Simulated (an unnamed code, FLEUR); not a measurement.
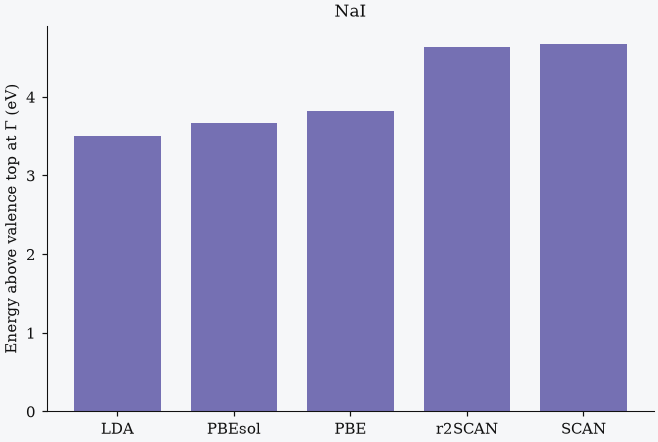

Lowest conduction level at Γ, counted from the valence-band top at Γ, by several methods on one cell of rocksalt NaI, space group Fm-3m (No. 225), 2 atoms in the primitive cell, volume scaled by a factor 0.94; cubic a = 6.341 Å. All runs are without spin-orbit coupling and carry no moments.

**How do the methods rank at Γ?**

From low to high: LDA 3.50, PBEsol 3.67, PBE 3.82, r2SCAN 4.63, SCAN 4.67 eV. Too close to rank are r2SCAN against SCAN (different programs).

| method | program | Γ (eV) |
| --- | --- | --- |
| LDA | unnamed-code LAPW | 3.50 |
| PBEsol | unnamed-code LAPW | 3.67 |
| PBE | unnamed-code LAPW | 3.82 |
| r2SCAN | unnamed-code LAPW | 4.63 |
| SCAN | FLEUR | 4.67 |

Settings. LDA: all-electron LAPW, 7×7×7 k mesh, Fermi-Dirac smearing of 0.05 eV (unnamed code). PBEsol: all-electron LAPW, 7×7×7 k mesh, Fermi-Dirac smearing of 0.05 eV (unnamed code). PBE: all-electron LAPW, 7×7×7 k mesh, Fermi-Dirac smearing of 0.05 eV (unnamed code). r2SCAN: all-electron LAPW, 7×7×7 k mesh, Fermi-Dirac smearing of 0.05 eV (unnamed code). SCAN: all-electron, 7×7×7 k mesh, Fermi-Dirac smearing of 0.05 eV (FLEUR MaX-R8.1 (later development tree)).

These are five of the 8 methods that were run on this cell. The runs come from different programs, which adds differences of its own. Spin-orbit coupling is left out, which matters for I. LDA, GGA and most meta-GGA functionals understate gaps. SCAN: the meta-GGA is that of a development version, with a GGA for the radial functions and cores and without core tails.

Wall-clock times with 2 atoms in the input: LDA single point in the unnamed code, 2.8 s; PBEsol single point in the unnamed code, 3.2 s; PBE single point in the unnamed code, 3.9 s; r2SCAN single point in the unnamed code, 4.2 s. They ran on one thread of Arm Neoverse V2 or Intel Xeon 6975P-C (Granite Rapids). Each time covers all that its run computed. The hosts were shared, so the times are rough. The unnamed code was a development build.
